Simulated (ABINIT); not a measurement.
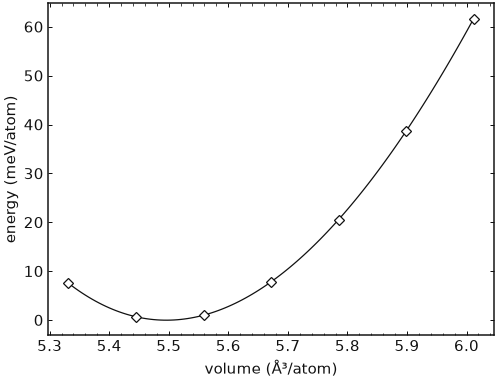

The figure shows the energy against volume.

Computed with ABINIT 10.8.3: plane-wave DFT, no spin polarisation; energies at scaled volumes of the given cell, shape and fractions fixed, counted from the fit's minimum, third-order Birch-Murnaghan fit. Level: LDA-VWN.

> For which of these solids was it computed?
A. C, Fd-3m (No. 227)
B. SnTe, Fm-3m (No. 225)
C. HgSe, F-43m (No. 216)

A, C: energy from 0.72 meV/atom to 61.66 meV/atom, V0 5.496 Å³/atom, B0 470 GPa. The others give: HgSe, energy from 0.10 meV/atom to 18.68 meV/atom, V0 27.94 Å³/atom, B0 58.2 GPa; SnTe, energy from 0.15 meV/atom to 38.58 meV/atom, V0 30.21 Å³/atom, B0 50.4 GPa.

For C, limits of the calculation: pressures at fixed basis lie under the slope of the energies.

For HgSe, limits of the calculation: pressures at fixed basis lie under the slope of the energies; spin-orbit coupling left out, heavy elements.

For SnTe, limits of the calculation: pressures at fixed basis lie under the slope of the energies; the cutoff is too low for a sound stress, which is left out.

Run times: 3 timed runs behind this (LDA-VWN equation of state; inputs of 2 atoms) took 20 s to 3.1 min of wall time each, on one thread of Arm Neoverse V1 or Arm Neoverse V2. Launch command: `abinit run.abi > log 2>&1`. The hosts were shared, so the times are rough.
